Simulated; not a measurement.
Geometry optimisation.

```
crystal:
  lattice:
    - [1.725193, 2.988117, 0.0]
    - [-1.725193, 2.988117, 0.0]
    - [0.0, 0.0, 15.252767]
  atoms:
    - { symbol: Se, position: [0.3333, 0.3334, 0.141] }
    - { symbol: Se, position: [0.6666, 0.6667, 0.641] }
    - { symbol: Se, position: [0.3333, 0.3334, 0.359] }
    - { symbol: Se, position: [0.6667, 0.6667, 0.859] }
    - { symbol: Nb, position: [0.0, 0.0, 0.25] }
    - { symbol: Nb, position: [0.0, 0.0, 0.75] }
    - { symbol: Na, position: [0.0, 0.0, 0.0] }
    - { symbol: Na, position: [0.0, 0.0, 0.5] }
  symmetry: { tolerance: 0.0003 }
kpoints:
  mp_grid: { grid: [6, 6, 2], shift: [0, 0, 0] }
magnetization:
  spin_polarized: false
scf:
  occupations: { method: cold, width: 0.05 }
hamiltonian:
  pseudopotentials: { kind: paw }
  xc: pbe
basis:
  ecutwfc: 420
output:
  forces: true
  stress: true
  eigenvalues: true
relax:
  max_steps: 40
  cell: {}
```

Run as:
```bash
dft run input.yaml --threads 1 --pin off --max-ram 2560MiB --backend cpu --events-out ev --progress --plain --runs-dir out
```

How does the optimisation go?

Answer. The optimisation met its thresholds at geometry 4, counting the start as the first. The energy fell by about 25 meV/atom from the first step to the last. The largest force component goes from about 0.29 eV/Å at the start to 9 × 10⁻³ eV/Å at the end. The volume grows from 19.7 to 20.8 Å³ per atom (+6 %), overshooting to 21.3 at step 2, as the pressure goes from 4.9 GPa to about 0 GPa.

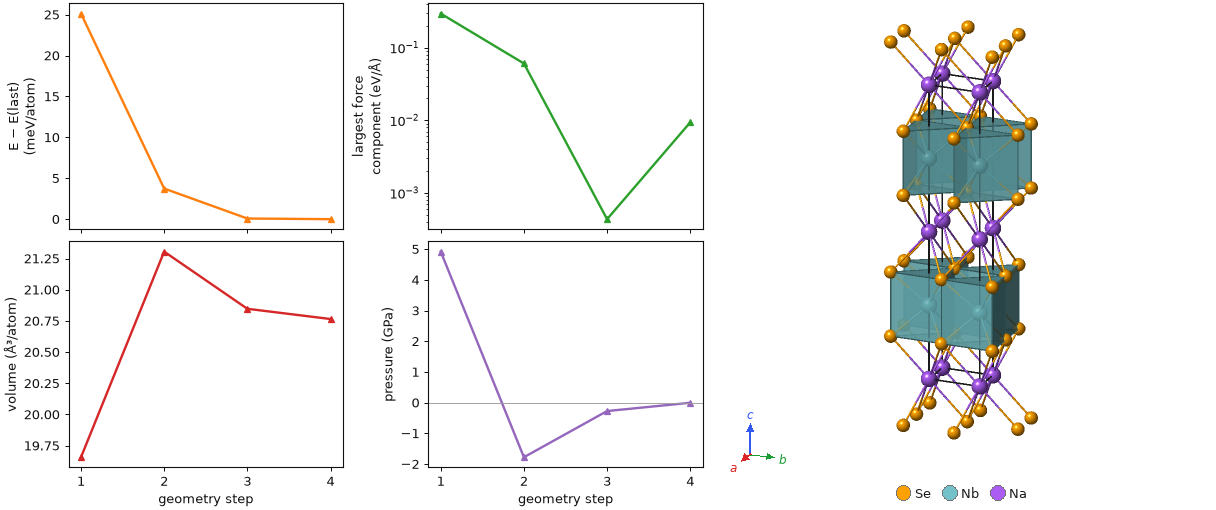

Beside the plot: the structure at the start.

History of the run, step by step. Atoms and cell relax. A closing SCF on a freshly chosen basis isn't drawn.

Timing: the run behind this (8 atoms in its input) took 57 s (wall time) on one thread (processor not recorded). The program was a development build.
